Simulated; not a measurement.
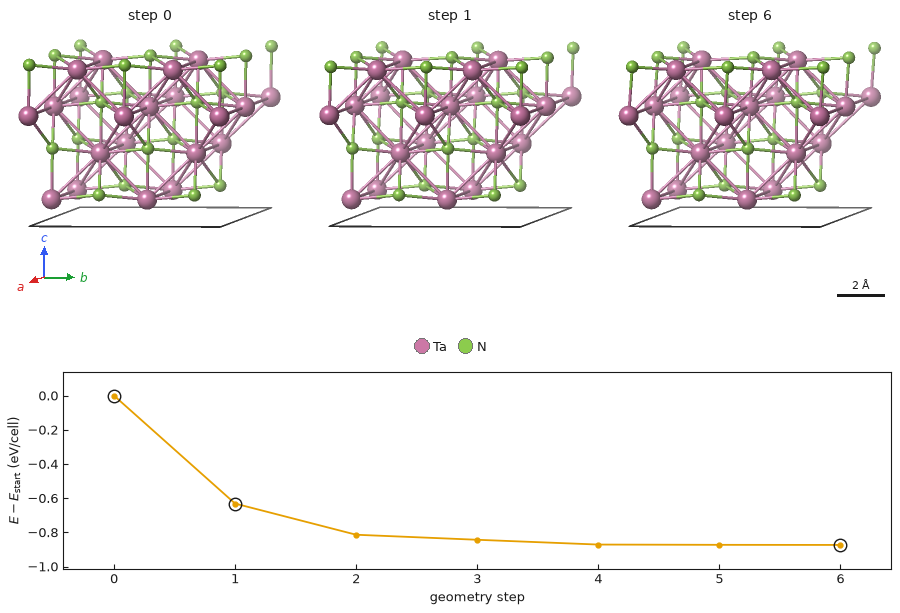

Frames of a constrained relaxation of a slab of composition TaN (cut from the P-6m2 phase), marked on the history of the run. The picture is a ball-and-stick view of the cell of the calculation, outlined in the plane, without the vacuum (origin shifted), seen slightly off an axis.

Case: clean slab, lower planes held. The slab is the (1 0 1) face of TaN. 16 atoms are held fixed.

These are results of DFT PBE, scalar-relativistic, plane waves, PAW, not measurements. Settings: plane-wave cutoff 420 eV; k-point mesh 4 × 3 × 1; occupations gaussian; smearing width 0.1 eV; no spin polarisation; dipole correction; atoms relaxed in a fixed cell; force threshold 0.03 eV/Å; at most 70 steps.

Q: Describe the path.

A: After 6 geometry steps the energy has fallen by 0.873 eV per cell of the calculation. Largest force component left free by the constraints: 1.5 eV/Å at the start, 0.0044 eV/Å at the end. The largest moves, 0.16 Å, are those of N atoms. By element the largest moves are N 0.16 Å, Ta 0.06 Å. The cell stays as it was. Among the contacts that change: N–Ta 2.236 → 2.423 Å, N–Ta 2.236 → 2.089 Å, N–Ta 2.236 → 2.153 Å, Ta–Ta 2.950 → 2.889 Å. Among the angles between lasting bonds that change: Ta–N–Ta 82.5° → 89.9°, Ta–N–Ta 82.5° → 85.8°, Ta–N–Ta 135.2° → 132.7°. Cost: 2.3 min on 4 threads of Intel(R) Xeon(R) 6975P-C (Granite Rapids), on a shared host, peak memory 3.6 GiB. From step 0 to 1: N atoms move most (0.10 Å), energy −0.631 eV per cell of the calculation. From step 1 to 6: N atoms move most (0.07 Å), energy −0.242 eV per cell of the calculation.

```json
{"step": "0", "E − E(0), meV/atom": "0.00", "largest force component, eV/Å": "1.5260"}
{"step": "1", "E − E(0), meV/atom": "-19.73", "largest force component, eV/Å": "0.9351"}
{"step": "2", "E − E(0), meV/atom": "-25.43", "largest force component, eV/Å": "0.4609"}
{"step": "3", "E − E(0), meV/atom": "-26.35", "largest force component, eV/Å": "0.4377"}
{"step": "4", "E − E(0), meV/atom": "-27.23", "largest force component, eV/Å": "0.0805"}
{"step": "5", "E − E(0), meV/atom": "-27.28", "largest force component, eV/Å": "0.0525"}
{"step": "6", "E − E(0), meV/atom": "-27.30", "largest force component, eV/Å": "0.0044"}
```
